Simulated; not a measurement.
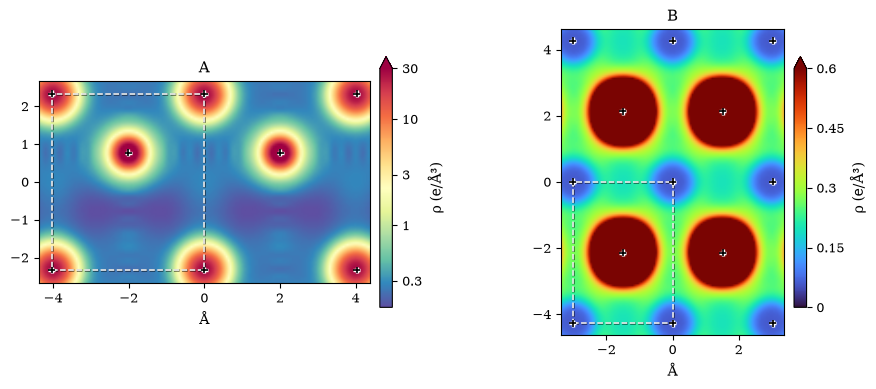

The valence pseudo-density of 2 systems, each on a plane through atoms (crosses mark nuclei in the plane).

All numbers below come from an electronic-structure code, DFT PBEsol, scalar-relativistic, plane waves, PAW.

System 1: MnGa, the (100) plane of the calculation cell. Space group P-6m2; a structure from a database of computed crystals, not necessarily the ambient phase; spin-polarised.

System 2: AlRu, the (110) plane of the conventional cell. Space group Pm-3m; a structure from a database of computed crystals, not necessarily the ambient phase; changed on purpose from its base cell (equal strain along all axes, cell held, atoms relaxed: +1.5 %); computed pressure about −9 GPa in this cell; computed without spin polarisation.

```
CELL_PARAMETERS angstrom
3.02096 0.00000 0.00000
0.00000 3.02096 0.00000
0.00000 0.00000 3.02096
ATOMIC_POSITIONS crystal
Al 0.00000 0.00000 0.00000
Ru 0.50000 0.50000 0.50000
```

Match each panel to its system.

Answer. Panel A is system 1, MnGa: the plane holds Mn and Ga. Mn–Ga (2.54 Å): the density is about 0.33 e/Å³ at the midpoint. Panel B is system 2, AlRu: the plane holds Al and Ru. Al–Ru (2.62 Å): the density is about 0.34 e/Å³ at the midpoint.

Timing: of two timed runs behind this (PBEsol single point; inputs of 2 to 4 atoms), the shorter took 3.5 s of wall time and the longer 87 s, on one thread of Intel Xeon 6975P-C (Granite Rapids) or Intel Xeon Platinum 8259CL (Skylake/Cascade Lake). The hosts were shared, so the times are rough. The program was a development build.
